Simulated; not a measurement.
# Single-point calculation, with input and output: Ni

System: Ni (1 atom in the cell).
Method: DFT, PBE, PAW, plane waves, scalar-relativistic, spin-polarised.

The structure derives from an entry of the Crystallography Open Database. It belongs to a series of runs on one base structure; here: default SCF settings. Figures and captions count atoms from 1; the log counts them from 0 in places.

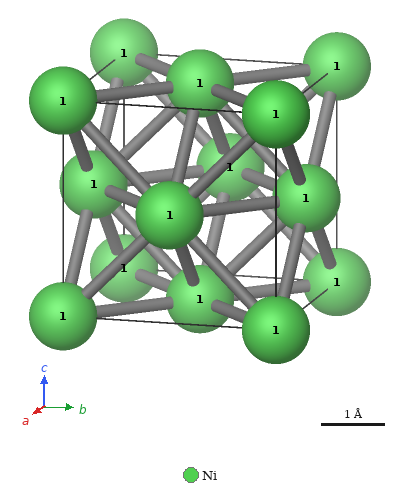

Figure 1. The structure as given in the input (ball-and-stick view of the cell 4 times as large as that of the calculation, set on its symmetry axes, seen slightly off an axis; atoms are numbered from 1 in the order of the input). An atom can appear more than once, as a periodic image.

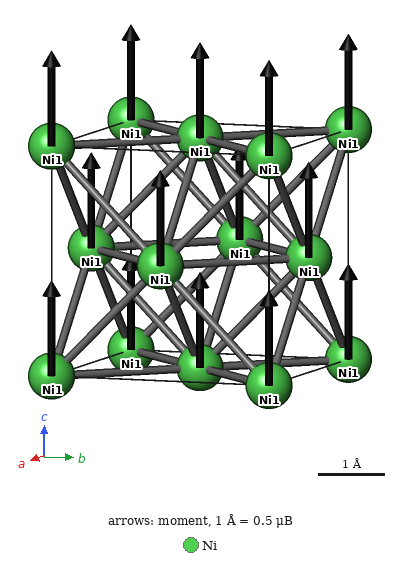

Figure 2. Magnetic moments of the sites as black arrows (ball-and-stick view of the cell 4 times as large as that of the calculation, set on its symmetry axes, seen slightly off an axis; atoms are numbered from 1 in the order of the input); small moments hardly show. The run is collinear, so the axis drawn is arbitrary. Site moments: Ni1 (0.73 μB). They are counted near the atoms and needn't add up to the moment of the cell.

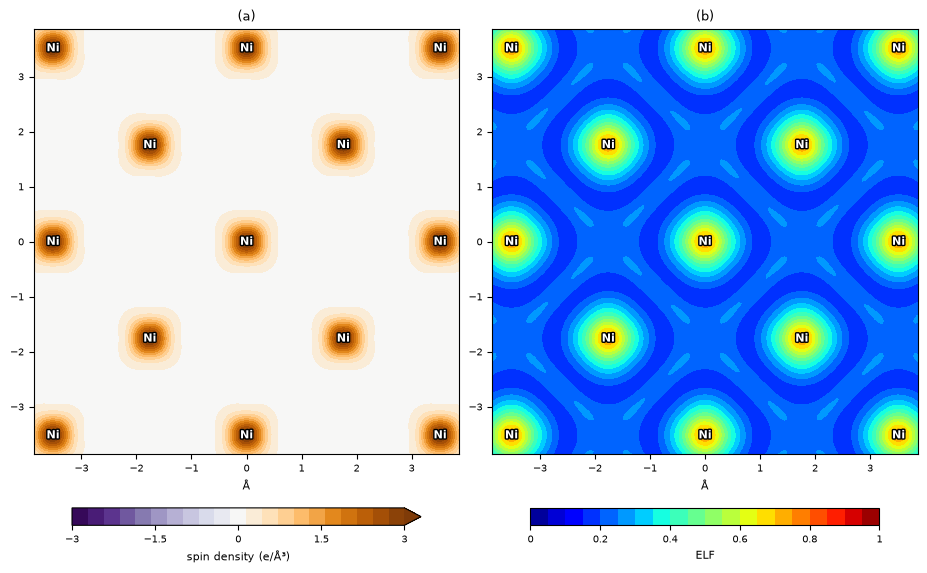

Figure 3. (a) spin density (up minus down); (b) electron localisation function on the (100) plane of the conventional cell. Atoms in the plane: Ni. Ni–Ni (2.49 Å): the ELF is about 0.25 at the midpoint; no shared electron pair. The strong features right at Ni lie inside the PAW spheres (semicore, d or f shells) and say nothing about bonding. The cell of the calculation (1 atoms) carries 0.7 μB net. The plotted fields are those of the smooth pseudo-waves, so they aren't physical inside the PAW spheres.

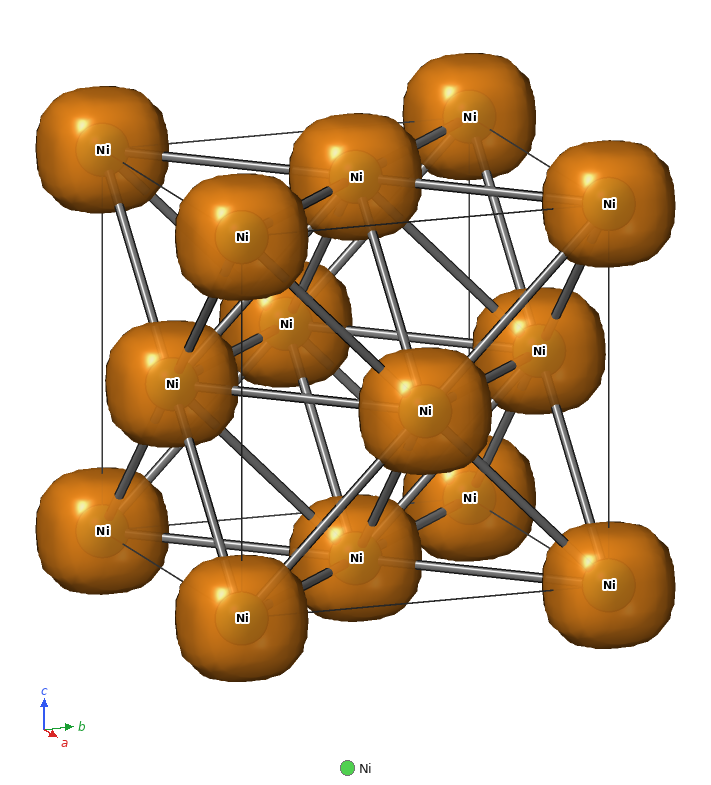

Figure 4. Isosurface of the magnetisation density (up minus down) at +0.2 e/Å³ (orange), seen slightly off an axis. Sticks mark near contacts. The outline is the cell set on symmetry axes. The cell of the calculation (1 atoms) carries 0.7 μB net.

These pictures come from the run below.

**Input file**
```yaml
crystal:
  lattice:
    - [0.0, 1.7585, 1.7585]
    - [1.7585, 0.0, 1.7585]
    - [1.7585, 1.7585, 0.0]
  atoms:
    - { symbol: Ni, position: [0.0, 0.0, 0.0], spin: 2.0 }
magnetization:
  spin_polarized: true
hamiltonian:
  xc: pbe
  pseudopotentials: { kind: paw }
basis:
  ecutwfc: 420
kpoints:
  mp_grid: { grid: [12, 12, 12] }
scf:
  occupations: { method: gaussian, width: 0.1 }
  lower_state_search: "off"
output:
  forces: true
  stress: true
  write_density: true
  write_potential: true
  elf: true
  volumetric_format: npy
```

Command:
```bash
dft run input.yaml --threads 2 --pin off --max-ram 5120MiB --backend cpu --events-out ev --progress --plain --runs-dir out
```

**What the program printed**
```
Engine: dft, aarch64-unknown-linux-gnu
Pseudopotentials: kind: paw
Pseudopotential: Ni, paw, valence charge 18, recommended cutoff 420 eV (normal), Ni.paw
Functional definition: PBE
  parameter kappa = 0.804
  parameter beta = 0.06672455060314922
  exchange = pbe_x(kappa = kappa, mu = beta*pi^2/3)
  correlation = pbe_c(beta = beta)
Crystal: 1 atoms, lattice volume = 10.876 Å³
Basis set: ecut = 420 eV, 181 PW (Γ), exchange–correlation on 36×36×36 points (8 copies of the dense FFT grid, shifted against one another)
Bands: 14, of which v1, the nominal top of the filled ones, is band 9 counted from 1 (8 counted from 0)
Symmetry: 48 space group operations
Space group: Fm-3m (ITA 225), of the structure as read, at distance tolerance 2.2e-5 Å
Magnetic group: BNS 225.116 (UNI 1618), of the structure as read, at distance tolerance 2.2e-5 Å
k-points: 72 of 1728
Non-local potential: Ni, projectors of the file, l = 0: 3, l = 1: 2, l = 2: 3, l = 3: 1
PAW form: soft (Blöchl's): semilocal exchange-correlation on the pseudo side does not see the compensation charge
PAW one-centre angular grid: Ni, 590 points (default); XC on 64 Gauss nodes
Initial density: superposition of atomic densities (chi_scale 0.1, normalization cell)
Starting moments: Σ|m| = 2 μB on 1 of 1 site
Initial wavefunctions: pseudopotential atomic-orbital guess
Functional: x = pbe(κ = 0.804, μ = 0.2195149727645171), c = pbe(β = 0.06672455060314922)
iter 1 solved again at ethr=3.97e-5 eV; its pass at ethr=3.10e-3 eV (dr2=7.15e-3 eV) is discarded
SCF iter   1: F=—  HF=-5839.446293 eV  |F-HF|=—  |Δ(HF+E_count)|=         —  Δρ=1.23e-1 (↑1.15e-1 ↓1.23e-1)  dr2=6.94e-3  dr2_m=1.41e0  M=0.955 μB ∫|m|=1.054 μB  β_m=0.30  ethr=3.97e-5  ⟨swp⟩=1.0  Hψ=13748  notcnv=0
Mixer restart at iter 1: flushing history
preconditioner: auto → none  [metal: Δε(μ)=0.020 eV  Ē_g=16.857 eV  σ=0.100 eV  W_gap=0.11  n_scr=0 (ndim 8)  ℏωp=35.6 eV  f_vac=0.000  D(μ)=1.28/eV (n_scr^D=14)]
spin-set hold released at iteration 1 (the charge has settled, or the pull on large starting moments outlasts its swing): the magnetisation degrees of freedom join the quasi-Newton model from the next iteration; the mixer history was flushed
SCF iter   2: F=—  HF=-5839.557670 eV  |F-HF|=—  |Δ(HF+E_count)|=   1.11e-1  Δρ=1.08e-1 (↑9.42e-2 ↓1.08e-1)  dr2=1.27e-2  dr2_m=1.02e0  M=0.832 μB ∫|m|=0.956 μB  β_m=0.39  ethr=3.86e-5  ⟨swp⟩=2.6  Hψ=3063  notcnv=0
SCF iter   3: F=—  HF=-5839.789011 eV  |F-HF|=—  |Δ(HF+E_count)|=   2.31e-1  Δρ=3.95e-2 (↑3.95e-2 ↓3.20e-2)  dr2=3.04e-1  dr2_m=1.52e-3  M=0.730 μB ∫|m|=0.841 μB  β_m=0.41  ethr=3.86e-5  ⟨swp⟩=2.8  Hψ=4475  notcnv=0
SCF iter   4: F=—  HF=-5839.711310 eV  |F-HF|=—  |Δ(HF+E_count)|=   7.77e-2  Δρ=1.84e-2 (↑1.28e-2 ↓1.84e-2)  dr2=2.87e-3  dr2_m=2.30e-2  M=0.556 μB ∫|m|=0.677 μB  β_m=0.52  ethr=3.86e-5  ⟨swp⟩=2.0  Hψ=4926  notcnv=0  defer=57
SCF iter   5: F=—  HF=-5839.722396 eV  |F-HF|=—  |Δ(HF+E_count)|=   1.11e-2  Δρ=8.04e-3 (↑8.04e-3 ↓7.88e-3)  dr2=4.46e-5  dr2_m=6.30e-3  M=0.652 μB ∫|m|=0.755 μB  β_m=0.61  ethr=1.59e-5  ⟨swp⟩=2.2  Hψ=3396  notcnv=0  defer=61
SCF iter   6: F=—  HF=-5839.724807 eV  |F-HF|=—  |Δ(HF+E_count)|=   2.41e-3  Δρ=8.19e-4 (↑4.29e-4 ↓8.19e-4)  dr2=3.08e-5  dr2_m=1.82e-5  M=0.692 μB ∫|m|=0.790 μB  β_m=0.81  ethr=2.48e-7  ⟨swp⟩=2.0  Hψ=3261  notcnv=0  defer=61
SCF iter   7: F=—  HF=-5839.724839 eV  |F-HF|=—  |Δ(HF+E_count)|=   3.19e-5  Δρ=2.30e-4 (↑2.15e-4 ↓2.30e-4)  dr2=9.34e-8  dr2_m=4.83e-6  M=0.694 μB ∫|m|=0.790 μB  β_m=0.81  ethr=1.71e-7  ⟨swp⟩=1.5  Hψ=2308  notcnv=0  defer=61
SCF iter   8: F=—  HF=-5839.724841 eV  |F-HF|=—  |Δ(HF+E_count)|=   1.45e-6  Δρ=1.01e-4 (↑1.01e-4 ↓3.07e-5)  dr2=9.08e-7  dr2_m=1.69e-7  M=0.693 μB ∫|m|=0.789 μB  β_m=0.90  ethr=5.19e-10  ⟨swp⟩=10.3  Hψ=13656  notcnv=0
SCF iter   9: F=-5839.724841 eV  HF=-5839.724841 eV  |F-HF|=1.49e-10  |Δ(HF+E_count)|=   6.95e-8  Δρ=2.55e-6 (↑5.14e-7 ↓2.55e-6)  dr2=2.89e-10  dr2_m=2.00e-10  M=0.693 μB ∫|m|=0.789 μB  ethr=5.19e-10  ⟨swp⟩=6.1  Hψ=11541  notcnv=0
SCF 1 converged in 9 iterations: F = -5839.724841 eV  dr2 = 2.89e-10
  greatest PAW one-centre occupation: 1.001 electrons in one spin orbital (limit 2), on the Ni atom at site 0 (counted from 0), in its partial waves of l = 1
SCF converged after 9 iterations
Magnetization: 0.6932 μB (9.3466 up, 8.6534 down)
Absolute magnetization: 0.7899 μB (∫|ρ↑−ρ↓|, with the PAW one-centre terms)
Spin contamination: 0.0079 ħ² per cell (⟨S²⟩ above its minimum at these occupations)
Per-site moments (μB) at R_I (Å): [(0.7342671749028611, 1.0258440016411488)]
Free energy (F): -5839.724841 eV
Harris-Foulkes:  -5839.724841 eV  (|F-HF|=1.49e-10)
Internal energy: -5839.716790 eV  (E = F + TS)
E sigma→0 (E₀):  -5839.720815 eV
Entropy (-TS):   -0.008051 eV (-8.051 meV/atom)
Fermi energy:    18.198961 eV
--- Per-component energies (eV) ---
  E_band       = -284.376155
  E_kinetic    = 282.026365
  E_local      = -3435.923625  (includes V_loc(G=0)·N_el)
  E_nonlocal   = 635.394670
  E_hartree    = 1434.117901
  E_xc         = -84.815842
  E_vxc        = -109.370829  (∫ρ·V_xc dr)
  E_paw        = -1629.486723  (= ΣΔE_a)
  E_vpaw       = -524.737907  (= ΣTr[D̂ρ^β])
  E_aug_tail   = 0.000581  (compensation charges beyond the density's cutoff)
  E_ewald      = -3041.030118
  E_smearing   = -0.008051  (= −TS)
  E_closure    = -0.000000  (closes the sum)
  Σ components = -5839.724841   (vs F -5839.724841, Δ=0.00e0)
--- Forces (eV/Å), atoms counted from 1 ---
  atom   1  Ni    -0.00000000    -0.00000000     0.00000000
  max |Σ_I F_I| component: 1.36e-31 eV/Å
--- Stress (GPa, compression-positive) ---
        0.691054       0.000000      -0.000000
        0.000000       0.691054       0.000000
       -0.000000      -0.000000       0.691054
  P = ⅓ Tr σ = 0.6911 GPa (6.911 kbar)
--- Band table (eV; the first three rows and the last of 144) ---
  k-point 0 ↑: bands = ["-85.5359", "-45.7915", "-45.7915", "-45.7915", "9.0635", "15.6831", "15.6831", "15.6831", "16.8808", "16.8808", "41.6910", "45.6569", "45.6569", "45.6569"]
  k-point 1 ↑: bands = ["-85.5336", "-45.8063", "-45.7936", "-45.7936", "9.3345", "15.6145", "15.7423", "15.7423", "16.8567", "16.8567", "40.5961", "43.2856", "45.0142", "45.0142"]
  k-point 2 ↑: bands = ["-85.5275", "-45.8464", "-45.7994", "-45.7994", "10.1187", "15.4555", "15.8673", "15.8673", "16.8347", "16.8347", "36.7263", "42.4546", "44.1043", "44.1043"]
  k-point 71 ↓: bands = ["-84.5669", "-45.0385", "-45.0385", "-44.9751", "14.7788", "15.7114", "15.7114", "17.4409", "18.6246", "26.0452", "26.0452", "28.2729", "29.3286", "48.3171"]
```

**Summary**

- outcome: converged
- space group (tolerance 0.01 Å): Fm-3m (225)
- electrons treated: 18
- free energy: −5839.7248 eV
- Fermi energy: 18.199 eV
- net moment of the cell: 0.69 μB
- integrated absolute moment: 0.79 μB
- pressure: 0.69 GPa
- largest force (length of the vector): under 0.001 eV/Å
- hardware: 2 threads of Arm Neoverse V1, 24 GiB of memory available, shared host
- wall time: 1.7 s (CPU time 3.2 s)
- peak memory: 0.26 GiB
